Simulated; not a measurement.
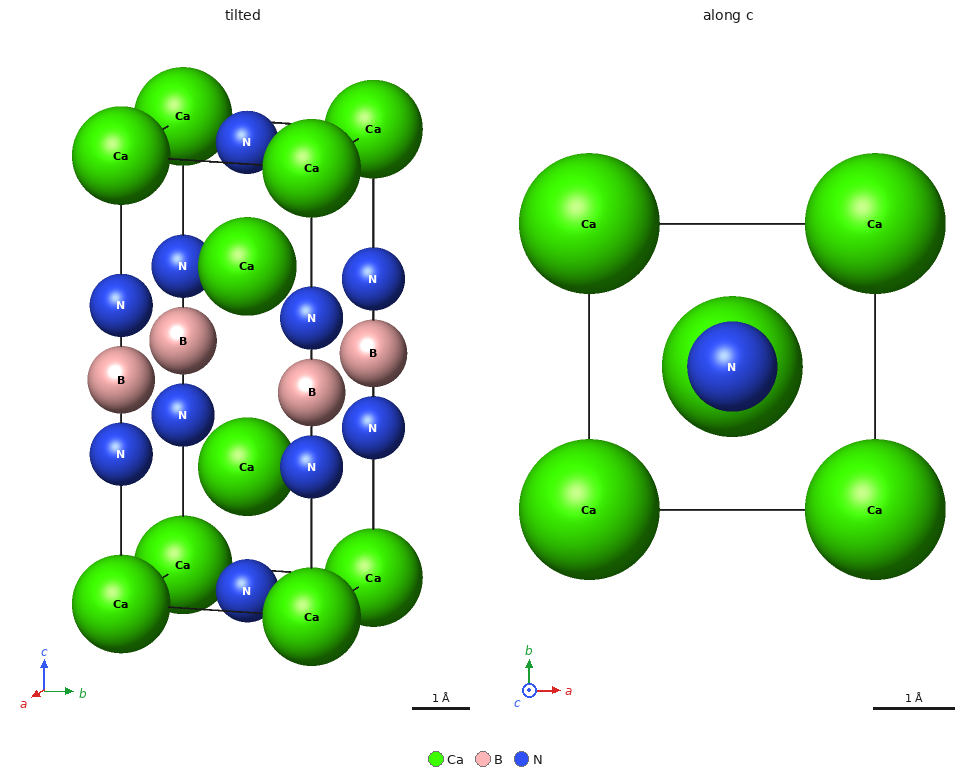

Spheres-only model, viewed slightly off an axis and along the c axis. Atoms at the boundary of the conventional unit cell (the box) are drawn once for each face, edge or corner they touch.

Ca3BN3, space group P4/mmm (No. 123), a = 3.57 Å, b = 3.57 Å, c = 8.16 Å, α = 90.00°, β = 90.00°, γ = 90.00°.

Results below were computed with DFT PBE, scalar-relativistic, plane waves, PAW; the settings were a kinetic-energy cutoff of 420 eV, k-grid 10×10×6, Gaussian smearing of 0.02 eV, no spin polarisation.

### What is the band gap, if any?

A semiconductor at this level, with a gap of 0.59 eV on the k-mesh (the true edges may lie between mesh points, so the gap can be somewhat smaller).

It goes back to a structure based on an entry of the Crystallography Open Database. Relaxation method: DFT PBE, scalar-relativistic, plane waves, PAW.

The PBE cell relaxation behind this (7 atoms in its input) needed 1.8 min of wall time on one thread (processor not recorded). The program was a development build.
